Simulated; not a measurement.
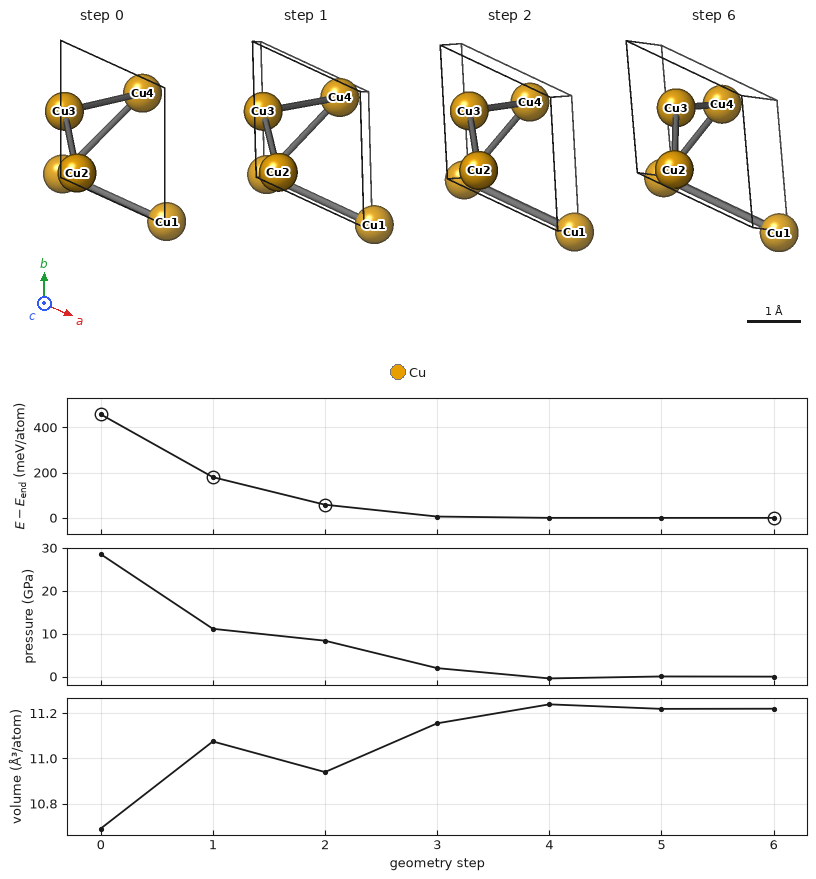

Frames of a relaxation of solid Cu (set up in P1), marked on the history of the run. A ball-and-stick model of the cell of the calculation, reduced to other axes, seen along the c axis. Lengths and directions refer to the drawn axes.

Case: all atoms moved at random, sigma 0.05 Å for each component, cell strained at random, sigma 0.1; relaxed back.

The calculation used an electronic-structure code, DFT PBEsol, scalar-relativistic, plane waves, PAW. Set-up: plane-wave cutoff 420 eV; k-point mesh 18 × 18 × 4; occupations gaussian; smearing width 0.15 eV; no spin polarisation; cell and atoms relaxed; force threshold 0.01 eV/Å; at most 80 steps.

> Describe the path.

The run was cut off at its time limit before it had confirmed the relaxation, so the last structure need not be the relaxed one. The largest move relative to the cell is that of Cu4, 0.48 Å roughly along [−2 −1 0]. The volume changes by +5.0 %, with a 2.193 → 2.473 Å (+12.7 %), b 2.609 → 2.521 Å (−3.4 %), c 8.286 → 8.661 Å (+4.5 %), α 93.1° → 91.8°, β 96.9° → 104.6°, γ 113.9° → 119.1°. Among the contacts that change: Cu1–Cu2 2.974 → 2.510 Å, Cu1–Cu4 2.033 → 2.485 Å, Cu3–Cu4 2.839 → 2.489 Å, Cu2–Cu3 2.873 → 2.569 Å. The space group (tolerance 0.01 Å) goes from P1 (No. 1) to P-1 (No. 2). The energy falls by 458 meV per atom in 6 geometry steps. Largest force component: 3.3 eV/Å at the start, 0.00062 eV/Å at the end. Pressure: 28.55 GPa at the start and −0.01 GPa at the end. From step 0 to 1: Cu4 moves most (0.11 Å), volume +3.6 %, energy −278 meV per atom. From step 1 to 2: Cu3 moves most (0.20 Å), volume −1.2 %, energy −122 meV per atom. From step 2 to 6: Cu3 moves most (0.22 Å), volume +2.6 %, energy −58.2 meV per atom.

| step | E − E(0), meV/atom | largest force component, eV/Å | pressure, GPa | volume, Å³/atom |
| --- | --- | --- | --- | --- |
| 0 | 0.00 | 3.2518 | 28.55 | 10.690 |
| 1 | -277.77 | 0.8543 | 11.14 | 11.075 |
| 2 | -399.63 | 0.4882 | 8.37 | 10.940 |
| 3 | -451.96 | 0.1674 | 1.97 | 11.155 |
| 4 | -457.74 | 0.0057 | -0.43 | 11.239 |
| 5 | -457.83 | 0.0012 | 0.03 | 11.219 |
| 6 | -457.84 | 0.0006 | -0.01 | 11.220 |

Run time: the PBEsol cell relaxation behind this (4 atoms in its input) was stopped at its time limit after 21 min of wall time on 2 threads of AMD EPYC (Zen 3), with a peak memory of 1.2 GiB. The command was `dft run input.yaml --threads 2 --pin off --max-ram 5120MiB --backend cpu --events-out ev --progress --plain --runs-dir out`. The host was shared, and the program was a development build.
